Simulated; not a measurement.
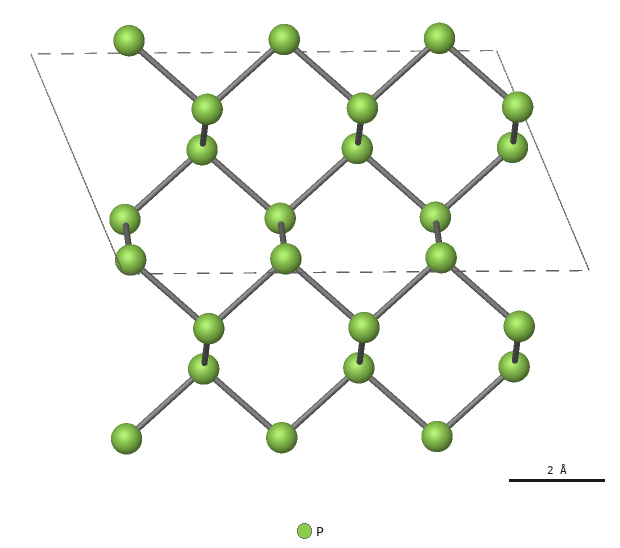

Energy scan for crystalline P (Pmna), in which the crystal is pulled apart rigidly along the normal of the (0 1 1) plane of the conventional cell, at a cut between a plane of P below and one of P above, 0.57 Å apart. One cut stands in each cell, which starts 9.2 Å high; nothing is relaxed, and the dashed outline marks the cut. The picture shows the perfect crystal around the cut (dashed). Style: ball-and-stick. Shown: the layers on both sides of the cut, from the side, nearly along the cut plane.

Theory: DFT PBEsol, scalar-relativistic, plane waves, PAW. Settings: plane-wave cutoff 420 eV; k-point mesh 8 × 1 × 3; occupations gaussian; smearing width 0.05 eV; no spin polarisation. Energies (free energies at the smearing named) are counted from the cell as listed in its source, which wasn't relaxed.

Input file:
```yaml
crystal:
  lattice:
    - [-3.28372772, 0.0, 0.0]
    - [0.0, -34.85703099, 4.63208471]
    - [0.0, 0.0, 9.26416942]
  atoms:
    - { symbol: P, position: [0.0, 0.02973857, 0.781206075] }
    - { symbol: P, position: [0.0, 0.02973857, 0.281206075] }
    - { symbol: P, position: [0.0, 0.97026143, 0.218793925] }
    - { symbol: P, position: [0.0, 0.97026143, 0.718793925] }
    - { symbol: P, position: [0.5, 0.97026143, 0.060944645] }
    - { symbol: P, position: [0.5, 0.97026143, 0.560944645] }
    - { symbol: P, position: [0.5, 0.02973857, 0.939055355] }
    - { symbol: P, position: [0.5, 0.02973857, 0.439055355] }
basis:
  ecutwfc: 420
kpoints:
  mp_grid: { grid: [8, 1, 3] }
hamiltonian:
  xc: pbesol
scf:
  occupations: { method: gaussian, width: 0.05 }
output:
  forces: true
  stress: true
  eigenvalues: true
  write_density: true
  write_potential: true
  elf: true
  volumetric_format: npy
```

Command:
```bash
dft run input.yaml --threads 2 --pin off --max-ram 5120MiB --backend cpu --events-out ev --progress --plain --runs-dir out
```

> Give the energy at each point (the opening: −0.30, −0.15, 0.00, 0.25, 0.50, 0.75, 1.00, 1.50, 2.00, 3.00, 4.50, 6.00 Å).

```
opening (Å)  ΔE per area (J/m²)
      −0.30               0.005
      −0.15              −0.001
       0.00               0.000
       0.25               0.015
       0.50               0.045
       0.75               0.084
       1.00               0.121
       1.50               0.181
       2.00               0.220
       3.00               0.253
       4.50               0.260
       6.00               0.260
```

At the widest opening, 6.00 Å, the energy has risen by 0.260 J/m², where the curve has levelled off: this is the ideal work of separation, the sum of the two unrelaxed surface energies of a slab 9.2 Å thick. The steepest rise lies between 0.50 Å and 0.75 Å, with a mean traction of about 1.6 GPa. Pressing the cut together by 0.30 Å costs 0.005 J/m². The band gap on the mesh, 0.88 eV in the reference, closes at 0.75 Å, 1.00 Å, 1.50 Å, 2.00 Å, 3.00 Å, 4.50 Å, 6.00 Å.

As a plot:

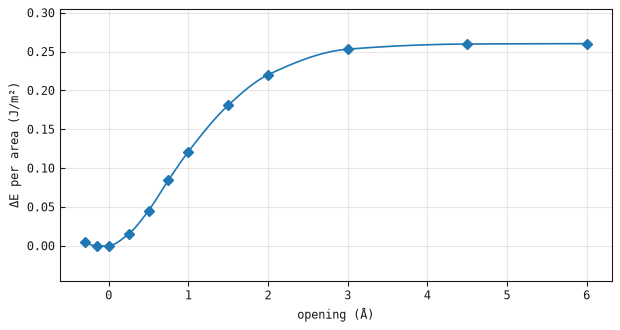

Limits of the set-up: without a dispersion correction the spacing of layers or molecules that only dispersion holds together is unreliable.

Cost: 12 of the runs behind this (PBEsol single point; inputs of 8 atoms) needed 14 to 34 s of wall time each (median 18 s), on 2 threads of Arm Neoverse V1. The hosts were shared with other jobs. The program was a development build.
